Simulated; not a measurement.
Cell and atoms:

```
In P
1.0
     3.98327    0.00000    0.00000
     0.00000    4.30249    0.00000
     0.00000    0.00000    5.63320
In P
2 2
Direct
  0.50000 0.50000 0.50776
  0.00000 0.00000 0.00776
  0.00000 0.50000 0.24224
  0.50000 0.00000 0.74224
```

Characterise the structure given above.

The stoichiometry is InP. Space group: Imm2 (No. 44). Lattice: body-centred orthorhombic. With Z = 2, the cell contains 2 In, 2 P. Each In atom has four P in a tetrahedral arrangement at 2.49 to 2.52 Å around it. Each P has four In in a tetrahedral arrangement at 2.49 to 2.52 Å. The bonds build a three-dimensional framework.

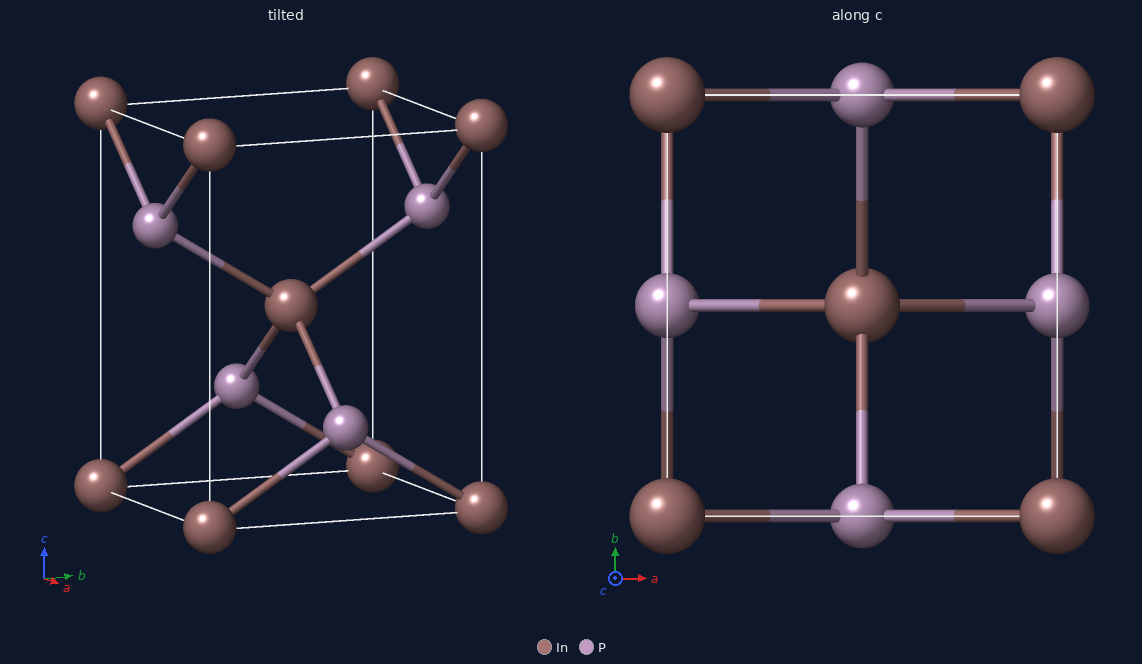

View slightly off an axis and along the c axis, drawn as a ball-and-stick model. Thin lines show the conventional unit cell, with boundary atoms drawn in all their periodic places. Colours: indium brown, phosphorus pink.

It goes back to a structure as deposited in the Crystallography Open Database. It was relaxed with the program, DFT PBEsol, scalar-relativistic, plane waves, PAW under a constraint or pressure on the cell, so some stress remains.

The PBEsol cell relaxation behind this (2 atoms in its input) took 37 s of wall time on 2 threads of Intel Xeon 6975P-C (Granite Rapids), with a peak memory of 0.68 GiB. Launch command: `dft run input.yaml --threads 2 --pin off --max-ram 5120MiB --backend cpu --events-out ev --progress --plain --runs-dir out`. The host was shared with other jobs. The program was a development build.
